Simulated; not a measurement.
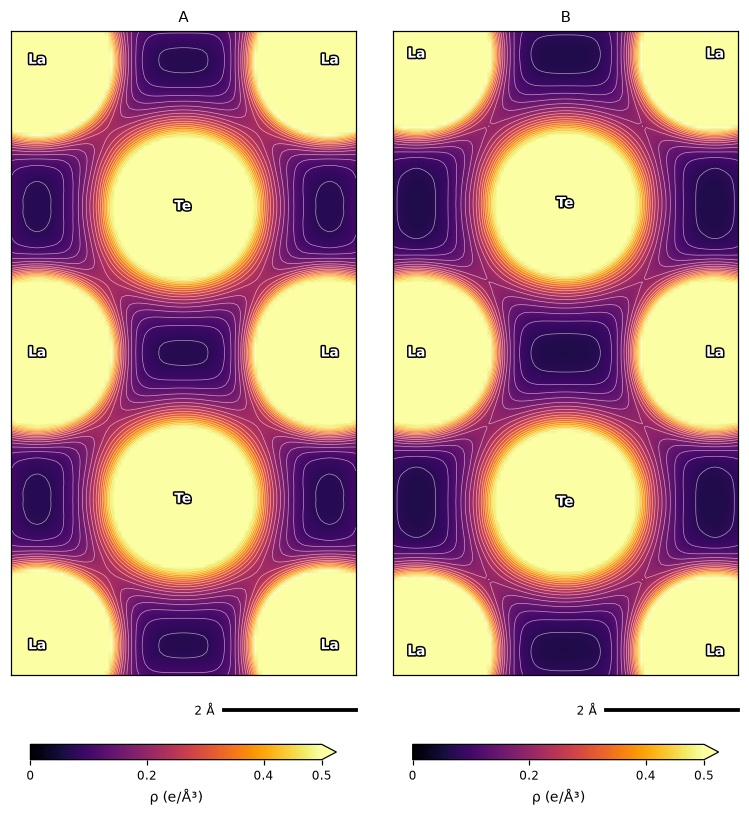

LaTe. The valence electron density of two cells that differ in size, on the (110) plane of each (indices in the axes of the calculation cell), at one length scale and on one colour scale; one has 31.1 and the other 33.1 Å³ an atom.

The calculation used an electronic-structure code, DFT, PBE, PAW with the program's default frozen-core files, scalar-relativistic.

Core electrons are frozen (PAW), and the valence fields are smoothed inside the atomic spheres.

The larger cell:

```yaml
crystal:
  lattice:
    - [0.00000, 3.21100, 3.21100]
    - [3.21100, 0.00000, 3.21100]
    - [3.21100, 3.21100, 0.00000]
  atoms:
    - { symbol: La, position: [0.00000, 0.00000, 0.00000] }
    - { symbol: Te, position: [0.50000, 0.50000, 0.50000] }
```

The smaller cell: a = 4.449 Å, b = 4.449 Å, c = 4.449 Å, α = 60.00°, β = 60.00°, γ = 60.00°.

Question: Which panel shows the smaller cell, and what does the compression change?

Answer: Panel A is the smaller cell, by 6 % in volume. From the larger cell to the smaller, La–Te goes from 3.21 to 3.15 Å, and the density at its midpoint from 0.2 to 0.22 e/Å³; the pressure goes from 1.8 to 6 GPa.

Of two timed runs behind this (inputs of 2 atoms), the shorter took 7.7 s of wall time and the longer 17 s, on one thread (processor not recorded). Launch command: `dft run input.yaml --threads 1 --pin off --max-ram 2048MiB --backend cpu --events-out ev --progress --plain --runs-dir out`. The program was a development build.
